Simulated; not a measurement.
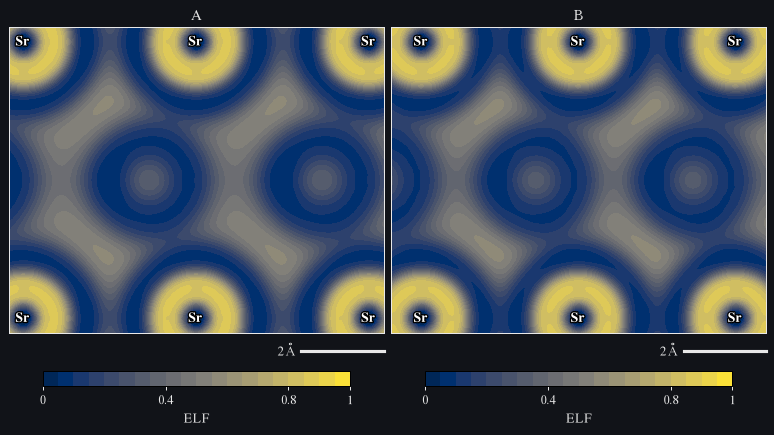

Sr. The ELF of two cells that differ in size and shape, on the (010) plane of each (indices in the axes of the calculation cell), at one length scale and on one colour scale: A has 50.1 Å³ an atom and B 45.5.

These are results of an electronic-structure code, DFT LDA, scalar-relativistic, plane waves, PAW, not measurements.

Core electrons are frozen (PAW), and the valence fields are smoothed inside the atomic spheres.

The larger cell:

```xyz
2
Lattice="4.1980 0.0000 0.0000 -2.0990 3.5528 0.0000 0.0000 0.0000 6.7154" Properties=species:S:1:pos:R:3 pbc="T T T"
Sr   -0.4776    2.3686    1.6789
Sr    2.5766    1.1843    5.0366
```

The smaller cell: a = 3.815 Å, b = 4.033 Å, c = 6.715 Å, α = 90.00°, β = 90.00°, γ = 118.23°.

What changes from the larger cell to the smaller?

Answer. From the larger cell to the smaller, one Sr–Sr contact goes from 4.20 to 3.82 Å, and the density at its midpoint from 0.04 to 0.05 e/Å³, the ELF there from 0.25 to 0.10; the pressure goes from −0.3 to 0.9 GPa.

Of two timed runs behind this (LDA single point; inputs of 2 atoms), the shorter took 22 s of wall time and the longer 28 s, on one thread of Arm Neoverse V2. The hosts were shared, so the times are rough. The program was a development build.
